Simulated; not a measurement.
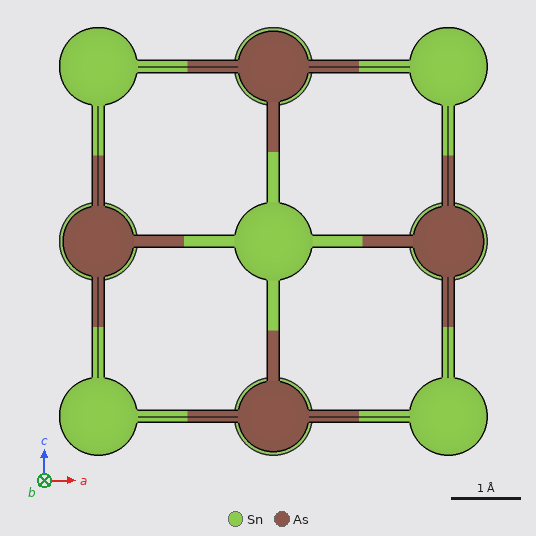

An orthographic ball-and-stick view of the structure, along the b axis. The conventional unit cell is drawn as a box.

The box has a = 5.13 Å, b = 5.13 Å, c = 5.13 Å, α = 90.00°, β = 90.00°, γ = 90.00°.

Sticks mark As–Sn up to 3.23 Å (cut-off distances).

The composition is SnAs.

**What kind of lattice is this?**

Face-centred cubic.

**What are the neighbours of As?**

Each As has six Sn in an octahedral arrangement at about 2.6 Å.

**Describe the connectivity.**

The bonds build a three-dimensional framework.

The structure was taken from a structure as deposited in the Crystallography Open Database. It was relaxed with DFT PBEsol, scalar-relativistic, plane waves, PAW under a constraint or pressure on the cell, so some stress remains.

At this level of theory the run's own cell isn't at rest (compressed, at 50 GPa), so its distances can differ from those at equilibrium, the more so the softer the solid.

Run time: the run behind this (2 atoms in its input) took 36 s (wall time) on one thread of Arm Neoverse N1, with a peak memory of 0.37 GiB. The host was shared, so the time is rough. The program was a development build.
